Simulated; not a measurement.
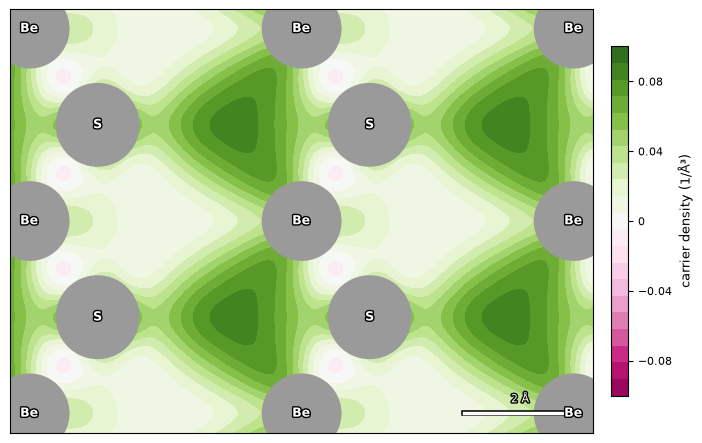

The picture shows: BeS. Where the extra electron sits when 0.1 electron is added to the 2-atom cell of the calculation (uniform compensating background, atoms fixed); the change of density for each carrier, counted positive where the carrier is: a map on the (110) plane of the conventional cell, with grey discs over the atomic cores. Cores are masked to 0.7 Å (Be) and 0.7 Å (S).

Space group F-43m.

These are results of DFT PBE, scalar-relativistic, plane waves, PAW, not measurements.

The plotted fields are those of the smooth pseudo-waves, so they aren't physical inside the PAW spheres.

Q: Where does the doped charge go?

A: Summed over atomic cells sized by the Bader volumes, the added electron divides as S about 95 % and Be little; these cells fill 10 % (Be) and 90 % (S) of the volume.
- Over the whole cell, outside the cores, it is densest 2.1 Å from a beryllium nucleus and 2.4 Å from a sulfur one.
- The counter-flow of charge adds up to under 0.1 e for each carrier.
- These are shares of the net change, screening included; the states that take the carrier can be more concentrated.

Run times: 26 s (electron) and 26 s (base cell), on 1 thread of Arm Neoverse N1, with other jobs on the host.
